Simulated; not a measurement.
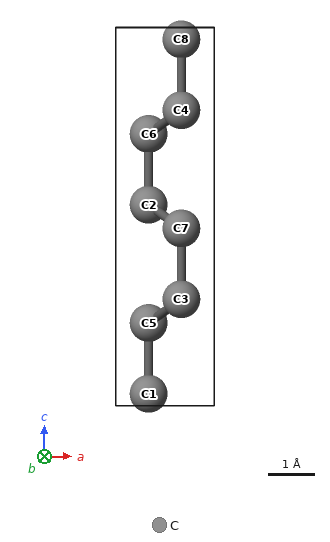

Figure 1. The structure as given in the input (ball-and-stick view of the cell of the calculation, along the b axis; atoms are numbered from 1 in the order of the input).

## C: a failed or faulty run and its cure

System: C (8 atoms in the cell).
Method of run 1: DFT, PBE, plane waves, PAW.

The structure derives from an entry of the Crystallography Open Database. Text and figures count atoms from 1; the logs count them from 0 in places.

Input, run 1:
```yaml
crystal:
  lattice:
    - [2.5115635512, 0.0, 0.0]
    - [-1.2557817756, 2.1750778385, 0.0]
    - [0.0, 0.0, 8.3607135973]
  atoms:
    - { symbol: C, position: [0.3333333333, 0.6666666667, 0.0313659012] }
    - { symbol: C, position: [0.3333333333, 0.6666666667, 0.5313659012] }
    - { symbol: C, position: [0.6666666667, 0.3333333333, 0.2813659012] }
    - { symbol: C, position: [0.6666666667, 0.3333333333, 0.7813659012] }
    - { symbol: C, position: [0.3333333333, 0.6666666667, 0.2186340988] }
    - { symbol: C, position: [0.3333333333, 0.6666666667, 0.7186340988] }
    - { symbol: C, position: [0.6666666667, 0.3333333333, 0.4686340988] }
    - { symbol: C, position: [0.6666666667, 0.3333333333, 0.9686340988] }
basis:
  ecutwfc: 420
kpoints:
  mp_grid: { grid: [12, 12, 4] }
hamiltonian:
  xc: pbe
scf:
  occupations: { method: gaussian, width: 0.05 }
  convergence: { dr2_threshold: -1.0e-06 }
  max_iter: 60
output:
  forces: true
  eigenvalues: true
  stress: true
```

Command:
```bash
dft run input.yaml --threads 2 --pin off --max-ram 5120MiB --backend cpu --events-out ev --progress --plain --runs-dir out
```

Hardware: 2 threads of Intel Xeon @ 2.50GHz (Skylake/Cascade Lake), 192 GiB of memory available, shared host.

Output (run 1):
```
Error: invalid value for `scf.convergence.dr2_threshold`: must be finite and > 0; got -0.000001 eV
```

Question: What should be changed in this input?

Answer: This input holds a deliberate fault: a threshold that can't be met (`scf.convergence.dr2_threshold`). The program refused the input: “invalid value for `scf.convergence.dr2_threshold`: must be finite and > 0; got -0.000001 eV”

A run of the same system that converges differs from this input as follows (lines with − go, lines with + come):
```diff
-  convergence: { dr2_threshold: -1.0e-06 }
-  max_iter: 60
```

Output, shortened to warnings, some set-up lines, iterations and results (run 2):
```
Basis set: ecut = 420 eV, 885 PW (Γ), exchange–correlation on 36×36×120 points (8 copies of the dense FFT grid, shifted against one another)
Symmetry: 48 space group operations
k-points: 57 of 576
Initial density: superposition of atomic densities (neutral atoms: chi_scale 0, normalization atom), corrected by the library's trained network
[...]
SCF iter   1: F=—  HF=-2006.267356 eV  |F-HF|=—  |Δ(HF+E_count)|=         —  Δρ=3.83e-3  dr2=3.19e-3  ethr=1.77e-3  ⟨swp⟩=5.8  Hψ=6526  notcnv=0  defer=16
SCF iter   2: F=—  HF=-2006.266642 eV  |F-HF|=—  |Δ(HF+E_count)|=   7.14e-4  Δρ=1.70e-3  dr2=4.98e-4  ethr=9.96e-6  ⟨swp⟩=2.6  Hψ=2712  notcnv=0  defer=43
SCF iter   3: F=—  HF=-2006.266757 eV  |F-HF|=—  |Δ(HF+E_count)|=   1.15e-4  Δρ=2.22e-4  dr2=5.43e-6  ethr=1.56e-6  ⟨swp⟩=2.4  Hψ=2070  notcnv=0  defer=16
SCF iter   4: F=—  HF=-2006.266765 eV  |F-HF|=—  |Δ(HF+E_count)|=   8.01e-6  Δρ=1.15e-5  dr2=3.26e-8  ethr=1.70e-8  ⟨swp⟩=2.4  Hψ=2138  notcnv=0  defer=16
SCF iter   5: F=-2006.266765 eV  HF=-2006.266765 eV  |F-HF|=1.03e-9  |Δ(HF+E_count)|=   4.22e-9  Δρ=1.97e-6  dr2=4.74e-10  ethr=1.02e-10  ⟨swp⟩=2.3  Hψ=2148  notcnv=0  …
SCF iter   6: F=-2006.266765 eV  HF=-2006.266765 eV  |F-HF|=2.61e-11  |Δ(HF+E_count)|=   1.11e-9  Δρ=2.69e-7  dr2=1.05e-11  ethr=1.48e-12  ⟨swp⟩=4.0  Hψ=4591  notcnv=0
SCF 1 converged in 6 iterations: F = -2006.266765 eV  dr2 = 1.05e-11
SCF converged after 6 iterations
Free energy (F): -2006.266765 eV
Harris-Foulkes:  -2006.266765 eV  (|F-HF|=2.61e-11)
Internal energy: -2006.266765 eV  (E = F + TS)
E sigma→0 (E₀):  -2006.266765 eV
Fermi energy:    15.159187 eV
--- Per-component energies (eV) ---
  E_band       = 136.377981
  E_kinetic    = 736.493793
  E_local      = -495.161564  (includes V_loc(G=0)·N_el)
  E_nonlocal   = 213.121944
  E_hartree    = 109.175692
  E_xc         = -389.358963
  E_vxc        = -483.351394  (∫ρ·V_xc dr)
  E_paw        = -793.594076  (= ΣΔE_a)
  E_vpaw       = -53.076220  (= ΣTr[D̂ρ^β])
  E_aug_tail   = 0.000068  (compensation charges beyond the density's cutoff)
  E_ewald      = -1386.943660
  E_smearing   = -0.000000  (= −TS)
  E_closure    = -0.000000  (closes the sum)
  Σ components = -2006.266765   (vs F -2006.266765, Δ=0.00e0)
--- Forces (eV/Å), atoms counted from 1 ---
  atom   1  C      0.00000000    -0.00000000    -0.00041995
  atom   2  C      0.00000000    -0.00000000    -0.00041995
  atom   3  C     -0.00000000     0.00000000    -0.00041995
  atom   4  C     -0.00000000     0.00000000    -0.00041995
  atom   5  C     -0.00000000    -0.00000000     0.00041995
  atom   6  C      0.00000000    -0.00000000     0.00041995
  atom   7  C     -0.00000000     0.00000000     0.00041995
  atom   8  C      0.00000000     0.00000000     0.00041995
  max |Σ_I F_I| component: 2.78e-17 eV/Å
--- Stress (GPa, compression-positive) ---
       -0.005181       0.000000       0.000000
        0.000000      -0.005181       0.000000
        0.000000       0.000000       0.006926
  P = ⅓ Tr σ = -0.0011 GPa (-0.011 kbar)
```

The two runs side by side:

| quantity | run 1 | run 2 |
| --- | --- | --- |
| outcome | refused | converged |
| free energy per atom (eV) | – | −250.7833 |
| gap on the mesh (eV) | – | 3.35 |
| pressure (GPa) | – | 0.00 |
| volume per atom (Å³) | – | 5.71 |
| largest force (eV/Å) | – | 0.000 |
| SCF iterations | – | 6 |
| irreducible k-points | – | 57 |
| plane waves at Γ | – | 885 |
